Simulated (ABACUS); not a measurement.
**GaP: 7 runs along one coordinate**

System: GaP (F-43m, 2 atoms in the cell).
Method: Kohn-Sham DFT of a periodic cell, revPBE, PseudoDojo NC SR 0.5 PBE standard, no spin polarisation (ABACUS 3.10.1).

The 7 runs differ only in the geometry, by an even scaling of the cell at fixed fractional positions. The structure derives from an entry of the Crystallography Open Database.

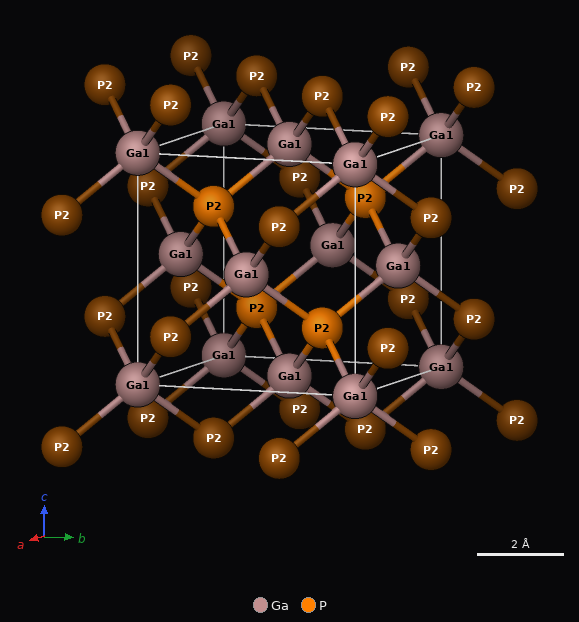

Figure 1. The structure of run 4 (ball-and-stick view of the cell 4 times as large as that of the calculation, set on its symmetry axes, seen slightly off an axis; neighbours outside the cell are drawn fainter; atoms are numbered from 1 in the order of the input).

## The input of run 4
```
INPUT_PARAMETERS
suffix              GaP
calculation         scf
basis_type          pw
pseudo_dir          ./
symmetry            1
dft_functional      revpbe
ecutwfc             81
pseudo_rcut         10
nspin               1
nbands              13
ks_solver           dav
smearing_method     fd
smearing_sigma      0.00367493
scf_thr             1e-08
scf_nmax            100
mixing_type         broyden
mixing_beta         0.7
cal_force           1
cal_stress          1
kpar                4
```

## File STRU of run 4
```
ATOMIC_SPECIES
Ga 69.7230 Ga.upf
P 30.9738 P.upf

LATTICE_CONSTANT
1.8897261246

LATTICE_VECTORS
0.0000000000 2.7252500000 2.7252500000
2.7252500000 0.0000000000 2.7252500000
2.7252500000 2.7252500000 0.0000000000

ATOMIC_POSITIONS
Direct

Ga
0.0
1
0.0000000000 0.0000000000 0.0000000000 1 1 1

P
0.0
1
0.7500000000 0.7500000000 0.7500000000 1 1 1
```

## File KPT of run 4
```
K_POINTS
0
Gamma
6 6 6 0 0 0
```

Command:
```bash
OMP_NUM_THREADS=1 mpirun -np 4 abacus > log
```

Run 3 differs from it as follows:
```diff
-0.0000000000 2.7252500000 2.7252500000
-2.7252500000 0.0000000000 2.7252500000
-2.7252500000 2.7252500000 0.0000000000
+0.0000000000 2.7069591804 2.7069591804
+2.7069591804 0.0000000000 2.7069591804
+2.7069591804 2.7069591804 0.0000000000
```

## Results, with one run withheld

| run | volume per atom (Å³) | free energy per atom, from the lowest run given (meV) | pressure (GPa) | gap on the mesh (eV) |
| --- | --- | --- | --- | --- |
| 1 | 19.026 | 68.16 | 10.60 | 1.59 |
| 2 | 19.431 | 44.31 | 8.23 | 1.64 |
| 3 | 19.836 | ? | ? | ? |
| 4 | 20.240 | 13.13 | 4.17 | 1.73 |
| 5 | 20.645 | 4.73 | 2.44 | 1.70 |
| 6 | 21.050 | 0.49 | 0.88 | 1.60 |
| 7 | 21.455 | 0.00 | −0.53 | 1.45 |

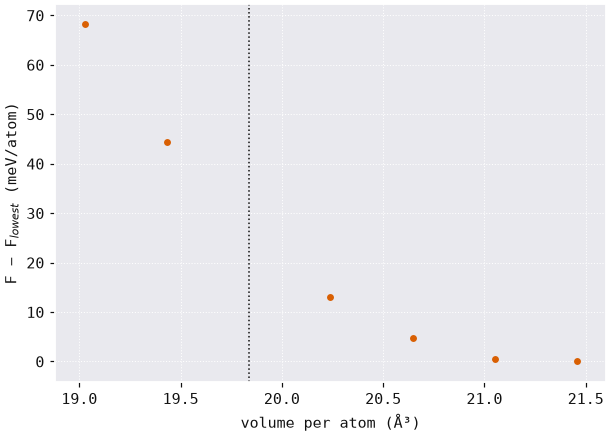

Figure 2. Free energy per atom of the runs given; the dotted line marks run 3.

What should run 3 give?

A cubic polynomial in V^(−2/3) (the Birch–Murnaghan form), fitted to the 6 runs given, misses them by at most 0.01 meV per atom. With x = V^(−2/3) − 0.13448 Å⁻², it reads F = 12.176 + 5708.3 x + 6.6073e+05 x² + 9.7652e+05 x³ (meV per atom). At run 3 it gives 26.14 meV per atom, and the run itself gives 26.15. The slope of the fit gives a pressure −dF/dV of 6.13 GPa there, and the run prints 6.10 GPa. The fit has its minimum at 21.306 Å³ per atom, where V d²F/dV² gives 73.3 GPa: the bulk modulus at this level, since symmetry fixes the shape and the positions. The gap on the mesh lies between 1.45 eV (run 7) and 1.73 eV (run 4); run 3 has 1.69 eV. These are gaps of this functional on this mesh, which can miss the band edges; they aren't the measured gap.

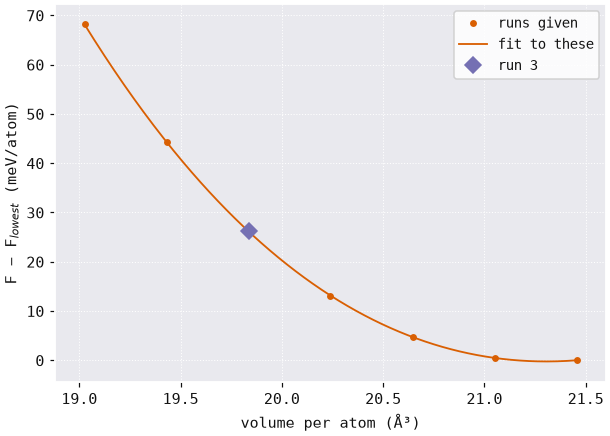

Figure 3. The fit and the withheld run.

## Some lines of the output (run 3)
```
[...]
                          Volume (Bohr^3) = 267.714
                             Volume (A^3) = 39.6711
 E_Fermi        0.6138227972         8.3514876041
 E_Fermi        0.6393778460         8.6991818801
 E_Fermi        0.6401383949         8.7095296789
 E_Fermi        0.6440586126         8.7628669778
 E_Fermi        0.6447176094         8.7718330881
 E_Fermi        0.6447626257         8.7724455667
 E_KS(sigma->0) -166.9505121981      -2271.4782499121
 E_Fermi        0.6450167157         8.7759026394
 final etot is -2271.4782499 eV
 EFERMI = 8.7759026394 eV
 TOTAL-PRESSURE: 60.958826 KBAR
 !FINAL_ETOT_IS -2271.4782499134280442 eV
```

Timing: 7 timed runs behind this (revPBE equation of state; inputs of 2 atoms) took 3.8 to 4 s of wall time each (median 3.9 s), on 4 MPI ranks of Intel Xeon Platinum 8488C (Sapphire Rapids). The hosts were shared, so the times are rough.
